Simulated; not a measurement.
The compound is BaS2 (space group C2/c, No. 15), taken as the end point of a relaxation in a fixed cell with DFT PBE, scalar-relativistic, plane waves, PAW.

```
CELL_PARAMETERS angstrom
9.29900 0.00000 0.00000
0.00000 4.73600 0.00000
-4.27315 0.00000 7.91292
ATOMIC_POSITIONS crystal
Ba 0.00000 0.14157 0.75000
Ba 0.00000 0.85843 0.25000
S 0.66117 0.85526 0.52259
S 0.83883 0.35526 0.97741
S 0.33883 0.14474 0.47741
S 0.16117 0.64474 0.02259
Ba 0.50000 0.64157 0.75000
Ba 0.50000 0.35843 0.25000
S 0.16117 0.35526 0.52259
S 0.33883 0.85526 0.97741
S 0.83883 0.64474 0.47741
S 0.66117 0.14474 0.02259
```

Bonds are taken as Ba–S below 3.6 Å and S–S below 2.4 Å. Simplification: prune 0- and 1-connected atoms, fold 2-connected ones into links.

What net does this leave?

The result is a binodal (5,8)-connected, three-periodic net: S is a 5-connected node; Ba is an 8-connected node, in the ratio 2:1. It is a single net, without interpenetration.

| node | links | point symbol | coordination sequence |
| --- | --- | --- | --- |
| S | 5 | 3^2.4^5.5^3 | 5 24 39 99 106 |
| Ba | 8 | 3^2.4^8.5^10.6^5.7^3 | 8 18 58 68 156 |

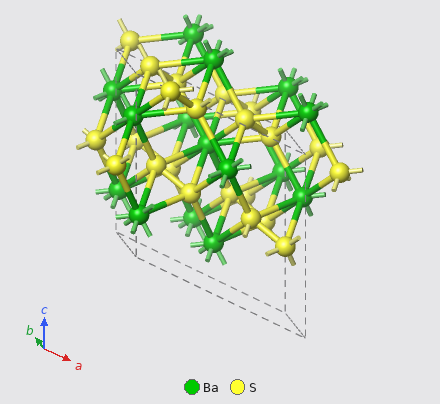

Nodes are coloured by element. Edges to nodes outside the piece are drawn as stubs.

Time and hardware: the PBE relaxation behind this (6 atoms in its input) took 66 s on one thread of Arm Neoverse V1. Command: `dft run input.yaml --threads 1 --pin off --max-ram 2560MiB --backend cpu --events-out ev --progress --plain --runs-dir out`. The host was shared, and the program was a development build.
